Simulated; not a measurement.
**A point defect in ZrO2: densities and their changes**

Supercell: a = 8.90 Å, b = 8.90 Å, c = 8.90 Å, α = 107.50°, β = 110.54°, γ = 110.40°.

Computed with DFT PBE, scalar-relativistic, plane waves, PAW.

Core electrons are frozen (PAW), so the maps are meaningful between the atoms, not at the nuclei.

### 1. The defect

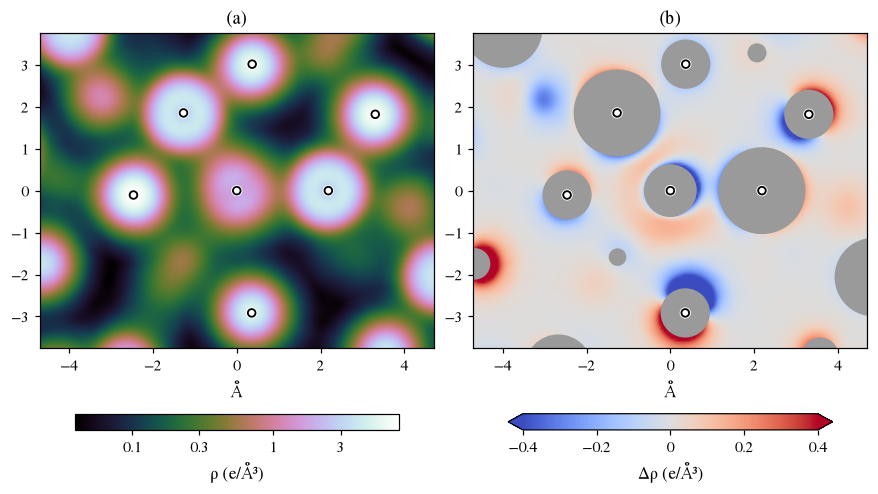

A point defect in ZrO2, in a 48-site supercell (relaxed): (a) valence pseudo-density and (b) its difference from the perfect crystal, on a plane through the defect site (centre) and two of its neighbours; periodic copies of the defect may show near the edges. Circles mark nuclei; grey discs cover the cores in (b).

Host space group Pca2_1; k mesh 2×2×2, Gaussian smearing of 0.05 eV; spin-polarised. Periodic copies of the defect are only 8.9 Å apart, so its states may overlap. The defect started at one place with small seeded moments; other sites and spin states weren't tried.

Question: Which defect is it: an oxygen vacancy, a zirconium vacancy or C on an oxygen site?

Answer: C on an oxygen site: the site holds an atom whose density differs from that of its host twins. Counted by group (filled d shells left out), the cell holds 2 valence electrons fewer than the perfect one.

### 2. Spin

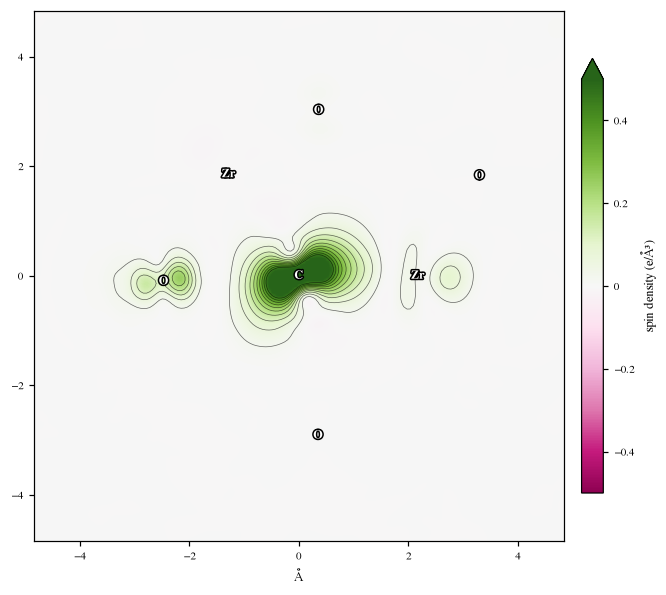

C on an oxygen site in ZrO2 (48-site supercell, relaxed). Spin density (up less down): a map on a plane through the defect site (centre) and two of its neighbours; periodic copies of the defect may show near the edges.

Question: What does the spin density show?

Answer: The supercell carries 2.0 μB.
- The unpaired spin is localised: about 90 % of it stands above the even share that like atoms far from the site hold, and about 80 % lies on the five atoms within 2.6 Å of the site, out of 48. The largest shares are on the C atom at the site (65 %) and one Zr atom 2.2 Å from the site (under 10 %).
- Shares are sums over atomic cells sized by the Bader volumes, so neighbours' cells catch the tails of the central atom's orbitals, and their own moments can be near zero or opposite.

### 3. States near the Fermi level

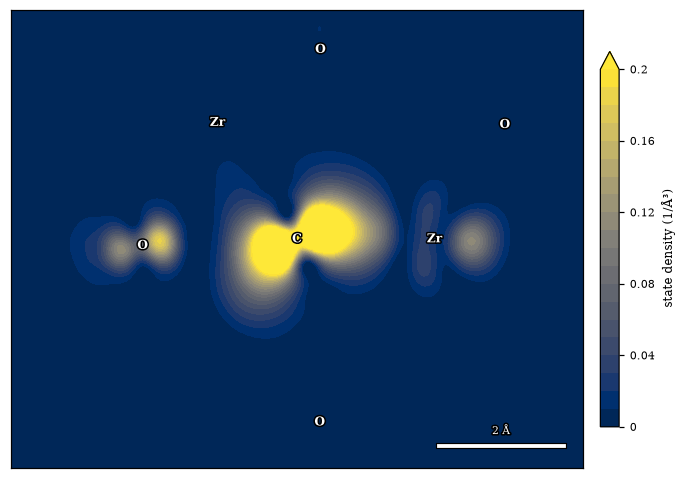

C on an oxygen site in ZrO2 (48-site supercell, relaxed). Density of the Kohn–Sham states between +0.32 and +0.42 eV from the Fermi level (set midway between the highest filled and lowest empty level), scaled to one electron: a map on a plane through the defect site (centre) and two of its neighbours; periodic copies of the defect may show near the edges.

Question: Is this a localised defect state, and where does it sit?

Answer: The state is localised: about 85 % of it stands above the even share that like atoms far from the site hold, and about 80 % lies on the five atoms within 2.6 Å of the site, out of 48. The largest shares are on the C atom at the site (50 %), one Zr atom 2.2 Å from the site (10 %), one Zr atom 2.3 Å from the site (under 10 %) and one O atom 2.5 Å from the site (under 10 %).
Shares are sums over atomic cells sized by the Bader volumes.
Projected on a minimal set of atomic orbitals, a measure other than the cells, its character is C 2p (50 %), Zr 4d (25 %) and O 2p (20 %).
The window holds 1 spin-orbital, empty, all of one spin.
The perfect supercell's gap on this k mesh is 3.9 eV (semilocal functionals narrow gaps, and a coarse mesh can miss the band edges).

### 4. Another window

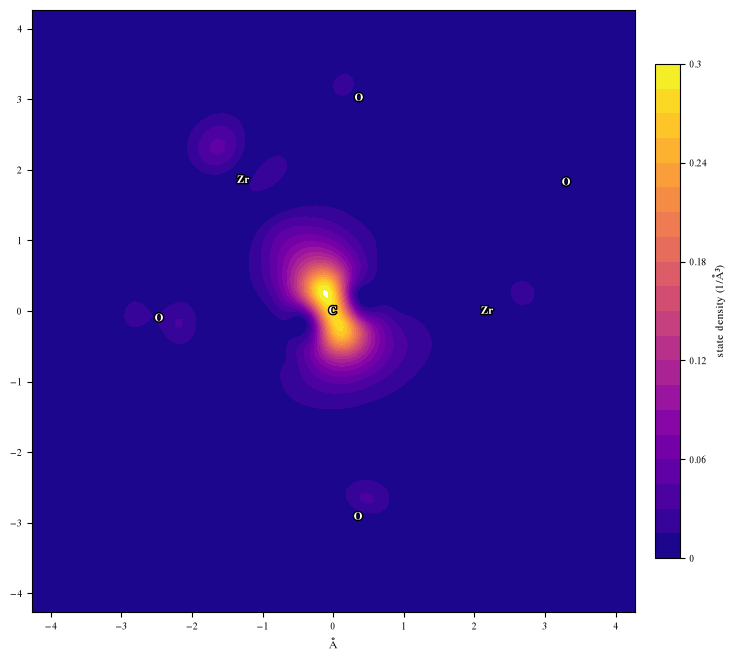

*C on an oxygen site in ZrO2 (48-site supercell, relaxed). Density of the Kohn–Sham states between −0.51 and −0.32 eV from the Fermi level (set midway between the highest filled and lowest empty level), scaled to one electron: a map on a plane through the defect site (centre) and two of its neighbours; periodic copies of the defect may show near the edges.*

Question: Is this a localised defect state, and where does it sit?

Answer: The summed density of these states is localised: about 85 % of it stands above the even share that like atoms far from the site hold, and about 70 % lies on the five atoms within 2.6 Å of the site, out of 48. The largest shares are on the C atom at the site (55 %).
Shares are sums over atomic cells sized by the Bader volumes.
Projected on a minimal set of atomic orbitals, a measure other than the cells, its character is C 2p (55 %), O 2p (25 %) and Zr 4d (15 %).
The window holds 2 spin-orbitals, filled.
The perfect supercell's gap on this k mesh is 3.9 eV (semilocal functionals narrow gaps, and a coarse mesh can miss the band edges).

### 5. Changing the charge

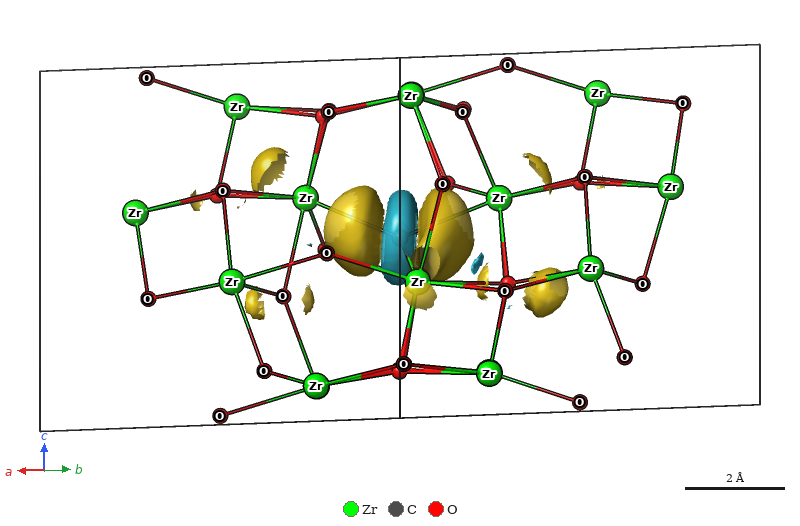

C on an oxygen site in ZrO2 (48-site supercell, charge −1 at the neutral defect's positions). Change of density from the neutral defect, for each electron added, positive where density is gained: yellow surfaces at +0.015 and cyan ones at −0.015 1/Å³, in the supercell (defect at the centre) seen along [110] (the regions close to the nuclei are left out). Cores are masked to 1.0 Å (Zr), 0.6 Å (C) and 0.6 Å (O).

Host space group Pca2_1; k mesh 2×2×2, Gaussian smearing of 0.05 eV; spin-polarised; the charge is compensated by a uniform background, with no correction for the cell's size. Periodic copies of the defect are only 8.9 Å apart, so its states may overlap. The defect started at one place with small seeded moments; other sites and spin states weren't tried.

Question: Does the defect hold the charge?

Answer: The map is the change of the whole density, so it holds the host's screening as well as the carrier: about 25 % of it stands above the even share that like atoms far from the site hold, and about 35 % lies on the five atoms within 2.6 Å of the site, out of 48. The largest shares are on the C atom at the site (20 %) and one Zr atom 2.2 Å from the site (under 10 %).
Shares are sums over atomic cells sized by the Bader volumes.
The moment goes from 2.0 to 1.0 μB.
The moment changes by about one μB, so the electron added is of one spin; this alone doesn't say whether it belongs to the defect or to a host band.

Timing: 5 timed runs behind this (inputs of 48 atoms) took 4.3 s to 1.7 min of wall time each (median 83 s), on 4 threads of AMD EPYC 9R45 (Zen 5). Launch command: `dft run input.yaml --threads 4 --pin off --max-ram 10240MiB --backend cpu --events-out ev --progress --plain --runs-dir out`. The machines were shared, and the program was a development build.
